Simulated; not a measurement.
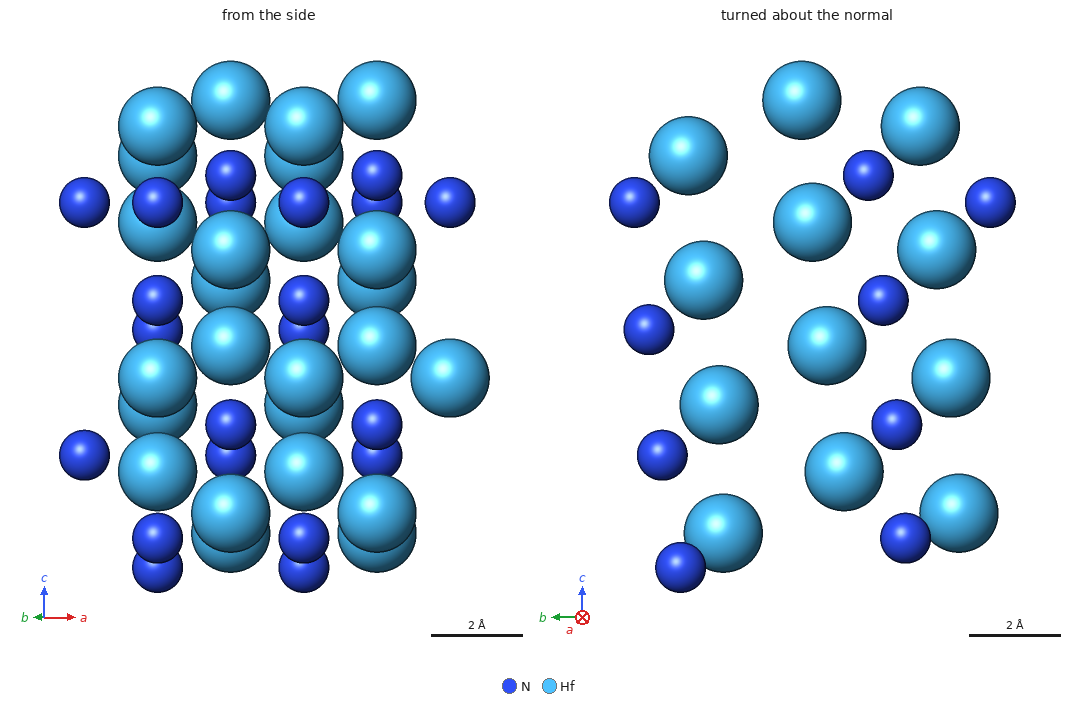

A spheres-only picture of a periodic slab, seen from the side and turned about the normal. The surface normal points up in side views; the vacuum is left out. 2×1 cells are drawn in the plane, with atoms at the edges repeated.

The cell holds 12 Hf, 8 N. The slab was cut from bulk Hf3N2 (R-3m).

**Name the terminations.**

The top face ends in Hf, the bottom face in N. The faces differ, so the slab can carry a dipole.

**How thick is it?**

About 10 Å from the lowest to the highest atom.

**Index the surface.**

(1 0 1).

The numbers come from DFT PBE, scalar-relativistic, plane waves, PAW, using a 420 eV plane-wave basis, an 11×5×1 mesh of k-points, Gaussian smearing of 0.1 eV, no spin polarisation.

**Estimate the work function for the two faces.**

3.83 eV at the top and 4.75 eV at the bottom.

Provenance: a structure based on an entry of the Materials Project, from which, or from its relaxed cell, a slab was cut. The atoms were relaxed in a fixed cell with DFT PBE, scalar-relativistic, plane waves, PAW.

Timing: the PBE relaxation behind this (20 atoms in its input) took 44 min of wall time on 4 threads of Arm Neoverse N1, with a peak memory of 4.4 GiB. Launch command: `dft run input.yaml --threads 4 --pin off --max-ram 9216MiB --backend cpu --events-out ev --progress --plain --runs-dir out`. The host was shared, and the program was a development build.
